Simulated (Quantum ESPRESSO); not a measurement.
**Single-point calculation, with input and output: AlNi₃**

- system: AlNi₃ (P1, 4 atoms in the cell)
- method: Kohn-Sham DFT of a periodic cell, PBEsol, GBRV 1.5 PBEsol, spin-polarised (Quantum ESPRESSO 7.5)

The structure derives from a Materials Project entry.

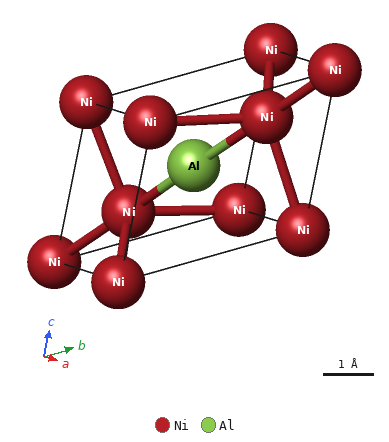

Fig. 1: The structure (ball-and-stick view of the cell of the calculation, seen slightly off an axis). An atom can appear more than once, as a periodic image.

Input file:
```
&CONTROL
  calculation = 'scf'
  prefix = 'pwscf'
  outdir = './tmp'
  pseudo_dir = './pseudo'
  tprnfor = .true.
  tstress = .true.
  disk_io = 'nowf'
/
&SYSTEM
  ibrav = 0
  nat = 4
  ntyp = 2
  ecutwfc = 45
  ecutrho = 360
  nbnd = 42
  occupations = 'smearing'
  smearing = 'fd'
  degauss = 0.00367493
  nspin = 2
  starting_magnetization(1) = 0.0556
  starting_magnetization(2) = 0
/
&ELECTRONS
  conv_thr = 8d-10
  electron_maxstep = 120
  mixing_beta = 0.3
/
ATOMIC_SPECIES
Ni    58.6934 ni_pbesol_v1.4.uspp.F.UPF
Al    26.9815 al_pbesol_v1.uspp.F.UPF
CELL_PARAMETERS angstrom
   0.0000000000    2.8018887551    2.8018887551
   2.8018887551    0.0000000000    2.8018887551
   2.8018887551    2.8018887551    0.0000000000
ATOMIC_POSITIONS crystal
Ni     0.7491930000    0.7489530000    0.7541000000
Ni     0.0041780000   -0.0114360000    0.0019060000
Ni     0.2387360000    0.2647370000    0.2563390000
Al     0.5042910000    0.4831760000    0.5065360000
K_POINTS automatic
8 8 8 0 0 0
```

Command:
```bash
OMP_NUM_THREADS=1 mpirun -n 2 pw.x -nk 2 -in pw.in > pw.out
```

What the program printed:
```
This program is part of the open-source Quantum ESPRESSO suite
     for quantum simulation of materials; please cite
         "P. Giannozzi et al., J. Phys.:Condens. Matter 21 395502 (2009);
         "P. Giannozzi et al., J. Phys.:Condens. Matter 29 465901 (2017);
         "P. Giannozzi et al., J. Chem. Phys. 152 154105 (2020);
          URL
     in publications or presentations arising from this work. More details at

     K-points division:     npool     =       2
     Subspace diagonalization in iterative solution of the eigenvalue problem:
     a serial algorithm will be used

     G-vector sticks info
     --------------------
     sticks:   dense  smooth     PW     G-vecs:    dense   smooth      PW
     Sum        1393     685    211                34327    12039    2085

     Using Slab Decomposition

     bravais-lattice index     =            0
     lattice parameter (alat)  =       7.4880  a.u.
     unit-cell volume          =     296.8789 (a.u.)^3
     number of atoms/cell      =            4
     number of atomic types    =            2
     number of electrons       =        57.00
     number of Kohn-Sham states=           42
     kinetic-energy cutoff     =      45.0000  Ry
     charge density cutoff     =     360.0000  Ry
     scf convergence threshold =      8.0E-10
     mixing beta               =       0.3000
     number of iterations used =            8  plain     mixing
     Exchange-correlation= SLA  PW   PSX  PSC
                           (   1   4  10   8   0   0   0)

     celldm(1)=   7.487981  celldm(2)=   0.000000  celldm(3)=   0.000000
     celldm(4)=   0.000000  celldm(5)=   0.000000  celldm(6)=   0.000000

     crystal axes: (cart. coord. in units of alat)
               a(1) = (   0.000000   0.707107   0.707107 )
               a(2) = (   0.707107   0.000000   0.707107 )
               a(3) = (   0.707107   0.707107   0.000000 )

     reciprocal axes: (cart. coord. in units 2 pi/alat)
               b(1) = ( -0.707107  0.707107  0.707107 )
               b(2) = (  0.707107 -0.707107  0.707107 )
               b(3) = (  0.707107  0.707107 -0.707107 )

     PseudoPot. # 1 for Ni read from file:
     ni_pbesol_v1.4.uspp.F.UPF
     Pseudo is Ultrasoft + core correction, Zval = 18.0
     Generated by new atomic code, or converted to UPF format
     Using radial grid of  865 points,  6 beta functions with:
                l(1) =   0
                l(2) =   0
                l(3) =   1
                l(4) =   1
                l(5) =   2
                l(6) =   2
     Q(r) pseudized with 10 coefficients,  rinner =    0.980   0.980   0.980
                                                       0.980   0.980

     PseudoPot. # 2 for Al read from file:
     al_pbesol_v1.uspp.F.UPF
     Pseudo is Ultrasoft + core correction, Zval =  3.0
     Generated by new atomic code, or converted to UPF format
     Using radial grid of  893 points,  3 beta functions with:
                l(1) =   0
                l(2) =   1
                l(3) =   2
     Q(r) pseudized with  8 coefficients,  rinner =    0.900   0.900   0.900
                                                       0.900   0.900

     atomic species   valence    mass     pseudopotential
     Ni               18.00    58.69340     Ni( 1.00)
     Al                3.00    26.98150     Al( 1.00)

     Starting magnetic structure
     atomic species   magnetization
     Ni              0.056
     Al              0.000

     No symmetry found

   Cartesian axes

     site n.     atom                  positions (alat units)
         1        Ni     tau(   1) = (   1.0628190   1.0629887   1.0593492  )
         2        Ni     tau(   2) = (  -0.0067387   0.0043020  -0.0051322  )
         3        Ni     tau(   3) = (   0.3684564   0.3500709   0.3560092  )
         4        Al     tau(   4) = (   0.6998321   0.7147626   0.6982446  )

     number of k points=   260  Fermi-Dirac smearing, width (Ry)=  0.0037

     Number of k-points >= 100: set verbosity='high' to print them.

     Dense  grid:    34327 G-vectors     FFT dimensions: (  45,  45,  45)

     Smooth grid:    12039 G-vectors     FFT dimensions: (  32,  32,  32)

     Check: negative core charge=   -0.000005
     Generating pointlists ...
     new r_m :   0.2438 (alat units)  1.8258 (a.u.) for type    1
     new r_m :   0.2473 (alat units)  1.8517 (a.u.) for type    2

     Initial potential from superposition of free atoms

     starting charge      50.9976, renormalised to      57.0000
     Starting wfcs are   43 randomized atomic wfcs

     Self-consistent Calculation

     iteration #  1     ecut=    45.00 Ry     beta= 0.30
     Davidson diagonalization with overlap
     ethr =  1.00E-02,  avg # of iterations =  5.0

     total energy              =    -999.34013572 Ry
     estimated scf accuracy    <     140.28788138 Ry

     total magnetization       =     0.54 Bohr mag/cell
     absolute magnetization    =     0.55 Bohr mag/cell

     iteration #  2     ecut=    45.00 Ry     beta= 0.30
     Davidson diagonalization with overlap
     ethr =  1.00E-02,  avg # of iterations =  3.0

     total energy              =   -1034.10721355 Ry
     estimated scf accuracy    <      22.82405337 Ry

     total magnetization       =     0.10 Bohr mag/cell
     absolute magnetization    =     0.16 Bohr mag/cell

     iteration #  3     ecut=    45.00 Ry     beta= 0.30
     Davidson diagonalization with overlap
     ethr =  1.00E-02,  avg # of iterations =  2.0

     total energy              =   -1036.32830557 Ry
     estimated scf accuracy    <       1.13962586 Ry

     total magnetization       =     0.41 Bohr mag/cell
     absolute magnetization    =     0.64 Bohr mag/cell

     iteration #  4     ecut=    45.00 Ry     beta= 0.30
     Davidson diagonalization with overlap
     ethr =  2.00E-03,  avg # of iterations =  1.0

     total energy              =   -1036.04821305 Ry
     estimated scf accuracy    <       0.79993557 Ry

     total magnetization       =     0.44 Bohr mag/cell
     absolute magnetization    =     0.68 Bohr mag/cell

     iteration #  5     ecut=    45.00 Ry     beta= 0.30
     Davidson diagonalization with overlap
     ethr =  1.40E-03,  avg # of iterations =  2.3

     total energy              =   -1036.06767529 Ry
     estimated scf accuracy    <       1.17569544 Ry

     total magnetization       =     0.15 Bohr mag/cell
     absolute magnetization    =     0.37 Bohr mag/cell

     iteration #  6     ecut=    45.00 Ry     beta= 0.30
     Davidson diagonalization with overlap
     ethr =  1.40E-03,  avg # of iterations =  1.0

     total energy              =   -1035.94078792 Ry
     estimated scf accuracy    <       0.39860335 Ry

     total magnetization       =     0.23 Bohr mag/cell
     absolute magnetization    =     0.42 Bohr mag/cell

     iteration #  7     ecut=    45.00 Ry     beta= 0.30
     Davidson diagonalization with overlap
     ethr =  6.99E-04,  avg # of iterations =  2.1

     total energy              =   -1036.04643960 Ry
     estimated scf accuracy    <       0.12668553 Ry

     total magnetization       =     0.38 Bohr mag/cell
     absolute magnetization    =     0.52 Bohr mag/cell

     iteration #  8     ecut=    45.00 Ry     beta= 0.30
     Davidson diagonalization with overlap
     ethr =  2.22E-04,  avg # of iterations =  1.4

     total energy              =   -1036.02955990 Ry
     estimated scf accuracy    <       0.10150442 Ry

     total magnetization       =     0.31 Bohr mag/cell
     absolute magnetization    =     0.44 Bohr mag/cell

     iteration #  9     ecut=    45.00 Ry     beta= 0.30
     Davidson diagonalization with overlap
     ethr =  1.78E-04,  avg # of iterations =  1.1

     total energy              =   -1036.02510933 Ry
     estimated scf accuracy    <       0.01826604 Ry

     total magnetization       =     0.14 Bohr mag/cell
     absolute magnetization    =     0.25 Bohr mag/cell

     iteration # 10     ecut=    45.00 Ry     beta= 0.30
     Davidson diagonalization with overlap
     ethr =  3.20E-05,  avg # of iterations =  2.9

     total energy              =   -1036.02653828 Ry
     estimated scf accuracy    <       0.15436210 Ry

     total magnetization       =     0.08 Bohr mag/cell
     absolute magnetization    =     0.17 Bohr mag/cell

     iteration # 11     ecut=    45.00 Ry     beta= 0.30
     Davidson diagonalization with overlap
     ethr =  3.20E-05,  avg # of iterations =  2.0

     total energy              =   -1036.03145498 Ry
     estimated scf accuracy    <       0.01897206 Ry

     total magnetization       =     0.08 Bohr mag/cell
     absolute magnetization    =     0.15 Bohr mag/cell

     iteration # 12     ecut=    45.00 Ry     beta= 0.30
     Davidson diagonalization with overlap
     ethr =  3.20E-05,  avg # of iterations =  1.3

     total energy              =   -1036.03405301 Ry
     estimated scf accuracy    <       0.00033859 Ry

     total magnetization       =     0.04 Bohr mag/cell
     absolute magnetization    =     0.07 Bohr mag/cell

     iteration # 13     ecut=    45.00 Ry     beta= 0.30
     Davidson diagonalization with overlap
     ethr =  5.94E-07,  avg # of iterations =  3.4

     total energy              =   -1036.03388633 Ry
     estimated scf accuracy    <       0.00071387 Ry

     total magnetization       =     0.04 Bohr mag/cell
     absolute magnetization    =     0.06 Bohr mag/cell

     iteration # 14     ecut=    45.00 Ry     beta= 0.30
     Davidson diagonalization with overlap
     ethr =  5.94E-07,  avg # of iterations =  1.3

     total energy              =   -1036.03390210 Ry
     estimated scf accuracy    <       0.00041495 Ry

     total magnetization       =     0.06 Bohr mag/cell
     absolute magnetization    =     0.11 Bohr mag/cell

     iteration # 15     ecut=    45.00 Ry     beta= 0.30
     Davidson diagonalization with overlap
     ethr =  5.94E-07,  avg # of iterations =  1.0

     total energy              =   -1036.03384254 Ry
     estimated scf accuracy    <       0.00135696 Ry

     total magnetization       =     0.09 Bohr mag/cell
     absolute magnetization    =     0.16 Bohr mag/cell

     iteration # 16     ecut=    45.00 Ry     beta= 0.30
     Davidson diagonalization with overlap
     ethr =  5.94E-07,  avg # of iterations =  2.0

     total energy              =   -1036.03403943 Ry
     estimated scf accuracy    <       0.00022158 Ry

     total magnetization       =     0.01 Bohr mag/cell
     absolute magnetization    =     0.02 Bohr mag/cell

     iteration # 17     ecut=    45.00 Ry     beta= 0.30
     Davidson diagonalization with overlap
     ethr =  3.89E-07,  avg # of iterations =  2.0

     total energy              =   -1036.03407563 Ry
     estimated scf accuracy    <       0.00012359 Ry

     total magnetization       =     0.00 Bohr mag/cell
     absolute magnetization    =     0.02 Bohr mag/cell

     iteration # 18     ecut=    45.00 Ry     beta= 0.30
     Davidson diagonalization with overlap
     ethr =  2.17E-07,  avg # of iterations =  1.0

     total energy              =   -1036.03408293 Ry
     estimated scf accuracy    <       0.00001160 Ry

     total magnetization       =     0.01 Bohr mag/cell
     absolute magnetization    =     0.01 Bohr mag/cell

     iteration # 19     ecut=    45.00 Ry     beta= 0.30
     Davidson diagonalization with overlap
     ethr =  2.04E-08,  avg # of iterations =  1.1

     total energy              =   -1036.03408524 Ry
     estimated scf accuracy    <       0.00000155 Ry

     total magnetization       =     0.00 Bohr mag/cell
     absolute magnetization    =     0.00 Bohr mag/cell

     iteration # 20     ecut=    45.00 Ry     beta= 0.30
     Davidson diagonalization with overlap
     ethr =  2.72E-09,  avg # of iterations =  1.7

     total energy              =   -1036.03408548 Ry
     estimated scf accuracy    <       0.00000014 Ry

     total magnetization       =    -0.00 Bohr mag/cell
     absolute magnetization    =     0.00 Bohr mag/cell

     iteration # 21     ecut=    45.00 Ry     beta= 0.30
     Davidson diagonalization with overlap
     ethr =  2.39E-10,  avg # of iterations =  2.0

     total energy              =   -1036.03408552 Ry
     estimated scf accuracy    <       0.00000004 Ry

     total magnetization       =    -0.00 Bohr mag/cell
     absolute magnetization    =     0.00 Bohr mag/cell

     iteration # 22     ecut=    45.00 Ry     beta= 0.30
     Davidson diagonalization with overlap
     ethr =  7.19E-11,  avg # of iterations =  2.0

     total energy              =   -1036.03408553 Ry
     estimated scf accuracy    <       0.00000003 Ry

     total magnetization       =     0.00 Bohr mag/cell
     absolute magnetization    =     0.00 Bohr mag/cell

     iteration # 23     ecut=    45.00 Ry     beta= 0.30
     Davidson diagonalization with overlap
     ethr =  4.98E-11,  avg # of iterations =  1.5

     total energy              =   -1036.03408554 Ry
     estimated scf accuracy    <          1.1E-09 Ry

     total magnetization       =    -0.00 Bohr mag/cell
     absolute magnetization    =     0.00 Bohr mag/cell

     iteration # 24     ecut=    45.00 Ry     beta= 0.30
     Davidson diagonalization with overlap
     ethr =  1.91E-12,  avg # of iterations =  1.1

     Magnetic moment per site  (integrated on atomic sphere of radius R)
     atom   1 (R=0.244)  charge= 16.4531  magn= -0.0000
     atom   2 (R=0.244)  charge= 16.4247  magn=  0.0000
     atom   3 (R=0.244)  charge= 16.4561  magn= -0.0001
     atom   4 (R=0.247)  charge=  1.0822  magn=  0.0000

     End of self-consistent calculation

     Number of k-points >= 100: set verbosity='high' to print the bands.

     the Fermi energy is    16.0590 ev

!    total energy              =   -1036.03408554 Ry
     estimated scf accuracy    <          4.4E-10 Ry
     smearing contrib. (-TS)   =      -0.00143928 Ry
     internal energy E=F+TS    =   -1036.03264626 Ry

     The total energy is F=E-TS. E is the sum of the following terms:
     one-electron contribution =    -686.21872686 Ry
     hartree contribution      =     377.06831750 Ry
     xc contribution           =    -110.12614747 Ry
     ewald contribution        =    -616.75608942 Ry

     total magnetization       =    -0.00 Bohr mag/cell
     absolute magnetization    =     0.00 Bohr mag/cell

     convergence has been achieved in  24 iterations

     Forces acting on atoms (cartesian axes, Ry/au):

     atom    1 type  1   force =    -0.01062389    0.00439067   -0.00680117
     atom    2 type  1   force =     0.01833689   -0.00637473    0.00746156
     atom    3 type  1   force =    -0.02589500    0.01108242   -0.01111505
     atom    4 type  2   force =     0.01818200   -0.00909837    0.01045466

     Total force =     0.045283     Total SCF correction =     0.000019

     Computing stress (Cartesian axis) and pressure

          total   stress  (Ry/bohr**3)                   (kbar)     P=       -2.11
  -0.00002806  -0.00002720   0.00003107           -4.13       -4.00        4.57
  -0.00002720  -0.00000660  -0.00002453           -4.00       -0.97       -3.61
   0.00003107  -0.00002453  -0.00000835            4.57       -3.61       -1.23

=------------------------------------------------------------------------------=
   JOB DONE.
=------------------------------------------------------------------------------=
```

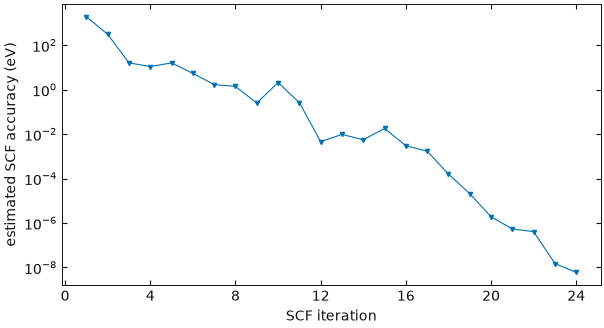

Fig. 2: Convergence of the self-consistent field: estimated SCF accuracy against the iteration. The field takes 24 iterations in all.

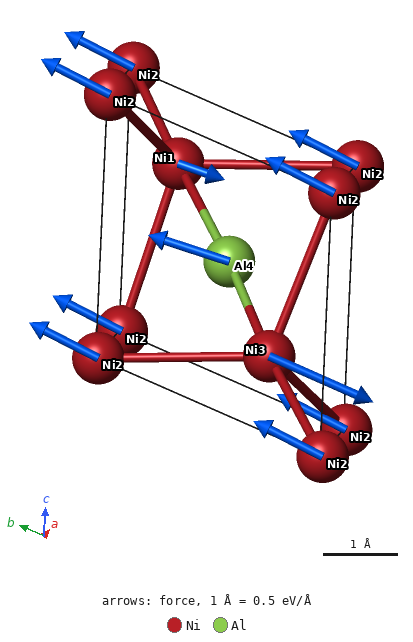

Fig. 3: Forces on the atoms as blue arrows (ball-and-stick view of the cell of the calculation, seen at an oblique angle; atoms are numbered from 1 in the order of the input). The largest act on Ni3 (0.78 eV/Å); Al4 (0.59 eV/Å); Ni2 (0.53 eV/Å); Ni1 (0.34 eV/Å). The geometry is not a stationary point of this energy.

Summary:

| quantity | value |
| --- | --- |
| outcome | converged |
| space group (tolerance 0.01 Å) | P1 (1) |
| electrons treated | 57 |
| free energy | −14095.9618 eV |
| Fermi energy | 16.059 eV |
| gap on the k-point mesh | none (metallic) |
| net moment of the cell | 0.00 μB |
| integrated absolute moment | 0.00 μB |
| pressure | −0.21 GPa |
| largest force (length of the vector) | 0.779 eV/Å |
| hardware | 2 threads of Arm Neoverse V2, 24 GiB of memory available, shared host |
| wall time | 6.8 min (CPU time 14 min) |
| peak memory | 0.76 GiB |
